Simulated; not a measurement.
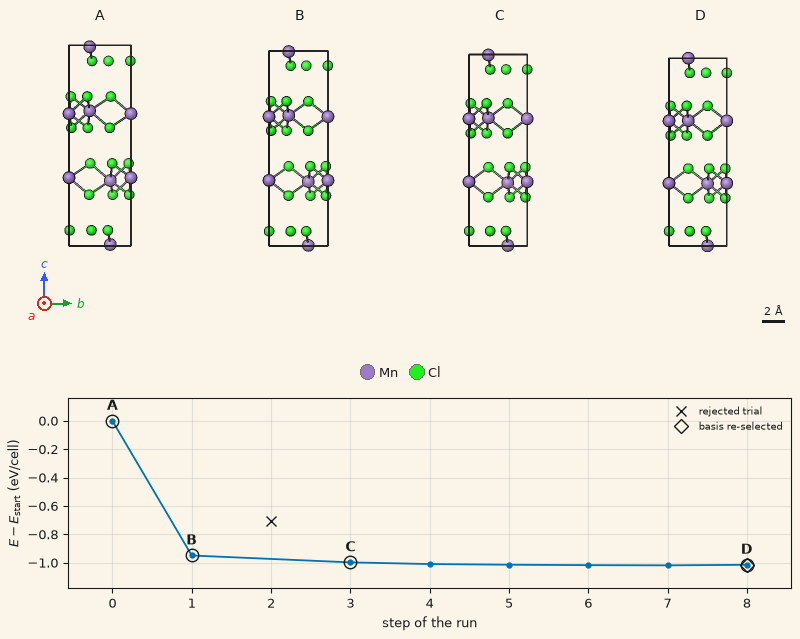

Frames of a relaxation of solid MnCl₃ (set up in R-3) (coarse preliminary run), marked on the history of the run. Style: ball-and-stick. Shown: the conventional cell (3 times the calculation's cell), along the a axis. Lengths and directions refer to the drawn axes.

Case: 2 of 2 Na taken out, relaxed.

Level of theory: DFT PBE+D3(BJ), scalar-relativistic, plane waves, PAW. Settings: plane-wave cutoff 420 eV; k-point mesh 6 × 6 × 6; occupations gaussian; smearing width 0.1 eV; collinear spin; cell and atoms relaxed; force threshold 0.0325 eV/Å; at most 70 steps.

**What happens along the run?**

After 6 accepted moves (8 points after the start) the energy has fallen by 1.014 eV per cell of the calculation. The largest force component goes from 0.84 to 0.017 eV/Å. Pressure: −6.44 GPa at the start and 0.03 GPa at the end. The line search rejected the trial step at point 2 of the run, counted from 0. The SCF was repeated once at an unchanged geometry on a basis and grid sized afresh for the cell, which shifted the energy by 4.0 meV per cell of the calculation at most. The largest moves relative to the cell, 0.11 Å, are those of Mn atoms. Largest moves by element: Mn 0.11 Å, Cl 0.07 Å. Cell: a = b 6.544 → 6.108 Å (−6.7 %), c 18.354 → 17.183 Å (−6.4 %). Volume −18.4 %. Near-neighbour distances that change, for instance: Cl–Mn 2.564 → 2.385 Å, Cl–Mn 2.496 → 2.379 Å. Among the angles between lasting bonds that change: Cl–Mn–Cl 86.6° → 90.6°, Cl–Mn–Cl 95.2° → 91.2°, Cl–Mn–Cl 169.4° → 173.3°. The space group stays R-3 (No. 148). Energy changes below include the shifts from bases selected anew. From step 0 to 1: Mn atoms move most (0.07 Å), volume −12.0 %, energy −0.948 eV per cell of the calculation. From step 1 to 3: Cl atoms move most (0.06 Å), volume −4.4 %, energy −48.5 meV per cell of the calculation. From step 3 to 8: Mn atoms move most (0.03 Å), volume −3.0 %, energy −17.0 meV per cell of the calculation.

The PBE+D3(BJ) cell relaxation behind this (8 atoms in its input) took 4.1 min of wall time on 2 threads of Intel Xeon Platinum 8375C (Ice Lake), with a peak memory of 1 GiB. Command: `dft run input.yaml --threads 2 --pin off --max-ram 5120MiB --backend cpu --events-out ev --progress --plain --runs-dir out`. The host was shared, and the program was a development build.
